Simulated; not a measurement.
ZnS: single-point calculation (part 3 of 3)

Continued. System: ZnS (slab, 16 atoms in the cell). Method: DFT PBEsol, scalar-relativistic, plane waves, PAW, spin-polarised; cutoff 420 eV, 7×4×1 k-mesh, Gaussian smearing of 0.05 eV, collinear spins. The structure derives from an entry of the Crystallography Open Database. It belongs to a series of runs on one base structure; here: spin: collinear.

Geometry of the input (Å; fractional positions):
```
3.7816  0.0000  0.0000
-1.8908  7.0197  0.0000
0.0000  0.0000  26.1040
Zn 0.5341  0.0683  0.2873
S  0.1197  0.2393  0.3103
S  0.3878  0.7756  0.3288
Zn 0.8748  0.7497  0.3798
Zn 0.1430  0.2859  0.3983
S  0.7285  0.4570  0.4213
S  0.9966  0.9933  0.4398
Zn 0.4837  0.9673  0.4908
Zn 0.7518  0.5036  0.5092
S  0.3373  0.6746  0.5323
S  0.6055  0.2109  0.5508
Zn 0.0925  0.1850  0.6017
Zn 0.3606  0.7212  0.6202
S  0.9461  0.8923  0.6432
S  0.2143  0.4286  0.6617
Zn 0.7013  0.4026  0.7127
```

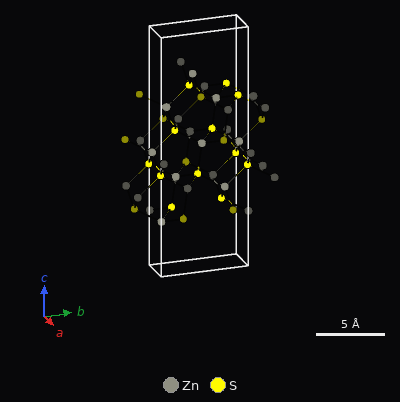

Fig. 1: The structure as given in the input (ball-and-stick view of the cell of the calculation, with the vacuum cut short, seen slightly off an axis; neighbours outside the cell are drawn fainter). An atom can appear more than once, as a periodic image.

## Output, continued
```
--- Per-component energies (eV) ---
  E_band       = -804.698527
  E_kinetic    = 1899.829925
  E_local      = -109486.812063  (includes V_loc(G=0)·N_el)
  E_nonlocal   = 5151.548633
  E_hartree    = 52975.811357
  E_xc         = -1850.145266
  E_vxc        = -1113.248823  (∫ρ·V_xc dr)
  E_paw        = -19000.379288  (= ΣΔE_a)
  E_vpaw       = -3208.305511  (= ΣTr[D̂ρ^β])
  E_aug_tail   = -0.002940  (compensation charges beyond the density's cutoff)
  E_efield     = 0.002673  (sawtooth field / dipole correction)
  E_vefield    = 0.659293  (∫n·V_field dr)
  E_ewald      = 36968.499457
  E_core_change = 6.874434  (= ΣΔE_core)
  E_smearing   = -0.012724  (= −TS)
  E_closure    = -0.000000  (closes the sum)
  Σ components = -33334.785803   (vs F -33334.785803, Δ=0.00e0)
--- Forces (eV/Å), atoms counted from 1 ---
  atom   1  Zn    -0.00391535     0.16819198     1.86964289
  atom   2  S     -0.00536008    -0.26650891    -1.02660270
  atom   3  S      0.00555874     0.03425095    -0.37233360
  atom   4  Zn     0.00243198     0.16139072    -0.52457703
  atom   5  Zn     0.00046674    -0.11803066    -0.18875171
  atom   6  S      0.00034020    -0.02832901     0.04254599
  atom   7  S     -0.00016210     0.03993274     0.35557578
  atom   8  Zn    -0.00030583    -0.05180964    -0.13265216
  atom   9  Zn     0.00020486     0.05354804    -0.12218331
  atom  10  S      0.00016046    -0.22964236     0.00535370
  atom  11  S      0.00013236     0.28046743     0.22008187
  atom  12  Zn    -0.00017781    -0.86981253    -0.24843938
  atom  13  Zn     0.00012223     0.98329809    -0.15573323
  atom  14  S      0.00006398    -0.14410383     0.20585661
  atom  15  S      0.00055488    -0.15094000     0.94296038
  atom  16  Zn    -0.00011514     0.13809541    -0.87074591
  max |Σ_I F_I| component: 1.81e-6 eV/Å
--- Stress (GPa, compression-positive) ---
       -0.724952      -0.007923       0.003799
       -0.007923      -0.498043       0.139963
        0.003799       0.139963      -0.708905
  P = ⅓ Tr σ = -0.6440 GPa (-6.440 kbar)
--- Band table (eV; the first three rows and the last of 30) ---
  k-point 0 ↑: bands = ["-13.7284", "-13.0786", "-12.5783", "-12.3313", "-12.1452", "-11.7804", "-11.6138", "-11.3299", "-7.5753", "-7.5215", "-7.3299", "-7.2526", "-7.2126", "-6.6359", "-6.5648", "-6.5463", "-6.4393", "-6.3818", "-6.3672", "-6.3504", "-6.3281", "-6.2968", "-6.2942", "-6.2612", "-6.2451", "-6.2298", "-6.2221", "-6.1690", "-6.1453", "-6.1368", "-6.1157", "-6.0692", "-6.0317", "-5.9877", "-5.9604", "-5.9510", "-5.9398", "-5.9317", "-5.8999", "-5.8815", "-5.8259", "-5.7929", "-5.7903", "-5.7850", "-5.6820", "-5.6358", "-5.5563", "-5.5293", "-5.2789", "-4.8730", "-4.6733", "-4.4591", "-3.9618", "-3.2073", "-2.6595", "-2.3326", "-2.1510", "-2.0504", "-1.5441", "-1.5318", "-1.4636", "-1.3392", "-1.1099", "-0.8772", "-0.8104", "-0.6439", "-0.6089", "-0.5843", "-0.3116", "-0.1596", "0.1797", "0.2361", "0.4619", "2.1531", "2.6740", "2.9754", "3.4936", "3.5731", "3.7020", "4.0225", "4.1106", "4.3047", "4.5298", "4.8233", "5.2195", "5.2946", "5.5587", "5.7192", "5.9727", "6.0446"]
  k-point 1 ↑: bands = ["-13.7099", "-13.0028", "-12.5531", "-12.4699", "-12.1725", "-11.7734", "-11.6167", "-11.3379", "-7.5753", "-7.5231", "-7.3272", "-7.2531", "-7.2126", "-6.6286", "-6.5648", "-6.5511", "-6.4585", "-6.3815", "-6.3582", "-6.3548", "-6.3298", "-6.3197", "-6.3047", "-6.2623", "-6.2510", "-6.2338", "-6.2256", "-6.1783", "-6.1535", "-6.1374", "-6.1260", "-6.0854", "-6.0427", "-5.9858", "-5.9628", "-5.9480", "-5.9396", "-5.9280", "-5.9014", "-5.8970", "-5.8415", "-5.7986", "-5.7936", "-5.7863", "-5.6956", "-5.6356", "-5.5295", "-5.5243", "-5.0417", "-4.8857", "-4.3832", "-4.1475", "-3.7160", "-3.1391", "-3.0183", "-2.3967", "-2.3894", "-2.1602", "-1.7962", "-1.7647", "-1.3103", "-1.2448", "-1.2121", "-1.0647", "-0.9329", "-0.6767", "-0.5369", "-0.5116", "-0.3288", "-0.2054", "0.0053", "0.1499", "0.2538", "2.4076", "2.6713", "3.2402", "3.5838", "3.7250", "3.8538", "4.0356", "4.2742", "4.3771", "4.5715", "5.0295", "5.3959", "5.5191", "5.6874", "5.7823", "5.8488", "6.0361"]
  k-point 2 ↑: bands = ["-13.6909", "-12.8274", "-12.7444", "-12.4486", "-12.2436", "-11.7629", "-11.6204", "-11.3480", "-7.5754", "-7.5246", "-7.3245", "-7.2536", "-7.2126", "-6.6216", "-6.5648", "-6.5555", "-6.4672", "-6.3863", "-6.3598", "-6.3458", "-6.3382", "-6.3135", "-6.3055", "-6.2894", "-6.2731", "-6.2544", "-6.2225", "-6.2038", "-6.1524", "-6.1378", "-6.1213", "-6.0662", "-6.0433", "-5.9774", "-5.9472", "-5.9469", "-5.9371", "-5.9313", "-5.9253", "-5.8932", "-5.8805", "-5.8127", "-5.7946", "-5.7874", "-5.7261", "-5.6279", "-5.5192", "-5.5112", "-5.0297", "-4.4451", "-4.0324", "-3.8875", "-3.3857", "-3.2533", "-3.1302", "-2.7544", "-2.4738", "-2.4563", "-2.1447", "-1.8939", "-1.7773", "-1.2571", "-1.2504", "-0.8276", "-0.7960", "-0.6375", "-0.4443", "-0.4200", "-0.3402", "-0.2690", "-0.2316", "0.0199", "0.1127", "2.5338", "2.7060", "3.2555", "3.7717", "3.9270", "4.1300", "4.2285", "4.2961", "4.4663", "4.9489", "4.9848", "5.1337", "5.4302", "5.6688", "5.8290", "5.9324", "6.0263"]
  k-point 14 ↓: bands = ["-13.2379", "-12.4745", "-12.1795", "-12.1293", "-11.9513", "-11.4025", "-11.3396", "-11.1368", "-7.4188", "-7.3140", "-7.2152", "-7.2085", "-7.1563", "-6.5351", "-6.4851", "-6.4786", "-6.4061", "-6.3758", "-6.3237", "-6.2646", "-6.2513", "-6.2191", "-6.2057", "-6.1872", "-6.1819", "-6.1511", "-6.1381", "-6.1119", "-6.0898", "-6.0575", "-6.0463", "-6.0211", "-6.0010", "-5.9579", "-5.9325", "-5.9111", "-5.8962", "-5.8825", "-5.8705", "-5.8022", "-5.7651", "-5.7298", "-5.7013", "-5.6838", "-5.6124", "-5.5253", "-5.4550", "-5.3915", "-5.2196", "-4.9458", "-4.8795", "-4.7097", "-4.6575", "-4.2993", "-4.0350", "-3.5653", "-3.2443", "-3.0742", "-2.7645", "-2.6145", "-2.4766", "-2.1620", "-2.0712", "-1.6118", "-1.4827", "-1.4363", "-1.3424", "-1.1918", "-1.0547", "-0.8088", "-0.6384", "-0.0802", "0.7958", "2.7636", "3.0790", "3.6660", "4.0952", "4.2229", "4.3345", "4.6029", "4.8016", "5.1381", "5.3323", "5.5408", "5.7512", "5.9929", "6.0685", "6.1520", "6.3469", "6.4455"]
--- Löwdin populations: 16 sites ---
  site symbol       q [e]    m [muB]
     0     Zn     10.7712    -0.0001
     1      S      6.9646    -0.0176
     2      S      6.9586    -0.0254
     3     Zn     10.7138    -0.0004
     4     Zn     10.7155    -0.0001
     5      S      7.0459    -0.0043
     6      S      7.0401    -0.0042
     7     Zn     10.7194     0.0004
     8     Zn     10.7220    -0.0002
     9      S      7.0504    -0.0045
    10      S      7.0507     0.0011
    11     Zn     10.7210     0.0006
    12     Zn     10.7217     0.0003
    13      S      7.0951    -0.0128
    14      S      6.9968     0.1118
    15     Zn     11.0401     0.2558
  spilling = 0.011618 (of n_electrons = 144.000000)
```

## File populations.tsv
```
# site	symbol	l	j	q_up	q_dn
# orbitals = lowdin
# n_electrons = 144.000000
# spilling = 0.011618
0	Zn	0_4S	-	0.400917	0.400029
0	Zn	2_3D	-	4.984649	4.985615
1	S	0_3S	-	0.942763	0.942856
1	S	1_3P	-	2.530738	2.548223
2	S	0_3S	-	0.941416	0.941549
2	S	1_3P	-	2.525181	2.550480
3	Zn	0_4S	-	0.374597	0.374132
3	Zn	2_3D	-	4.982113	4.982980
4	Zn	0_4S	-	0.373902	0.373554
4	Zn	2_3D	-	4.983791	4.984240
5	S	0_3S	-	0.925073	0.924991
5	S	1_3P	-	2.595718	2.600108
6	S	0_3S	-	0.925652	0.925516
6	S	1_3P	-	2.592267	2.596624
7	Zn	0_4S	-	0.375110	0.374473
7	Zn	2_3D	-	4.984802	4.985030
8	Zn	0_4S	-	0.375713	0.375461
8	Zn	2_3D	-	4.985221	4.985646
9	S	0_3S	-	0.925527	0.925354
9	S	1_3P	-	2.597452	2.602110
10	S	0_3S	-	0.925733	0.925383
10	S	1_3P	-	2.600182	2.599449
11	Zn	0_4S	-	0.377217	0.376799
11	Zn	2_3D	-	4.983572	4.983414
12	Zn	0_4S	-	0.378201	0.377766
12	Zn	2_3D	-	4.982789	4.982947
13	S	0_3S	-	0.938748	0.938744
13	S	1_3P	-	2.602435	2.615221
14	S	0_3S	-	0.949453	0.934317
14	S	1_3P	-	2.604826	2.508175
15	Zn	0_4S	-	0.656327	0.401977
15	Zn	2_3D	-	4.991603	4.990181
```

## Summary

- outcome: converged
- electrons treated: 144
- free energy: −33334.7858 eV
- work function, top face: 4.00 eV
- work function, bottom face: 4.98 eV
- Fermi energy: 0.223 eV
- gap on the k-point mesh: none (metallic)
- net moment of the cell: 0.37 μB
- integrated absolute moment: 0.54 μB
- work function (upper face): 4.00 eV
- largest force (length of the vector): 1.877 eV/Å
- hardware: 2 threads of AMD EPYC (Zen 5), 32 GiB of memory available, shared host
- wall time: 1.9 min (CPU time 3.7 min)
- peak memory: 2 GiB

## Remarks

Warnings of the run: starting moments were lost or changed; the k-point mesh lowers the symmetry that the run can use; the exchange-correlation potential is rough where the density is thin.
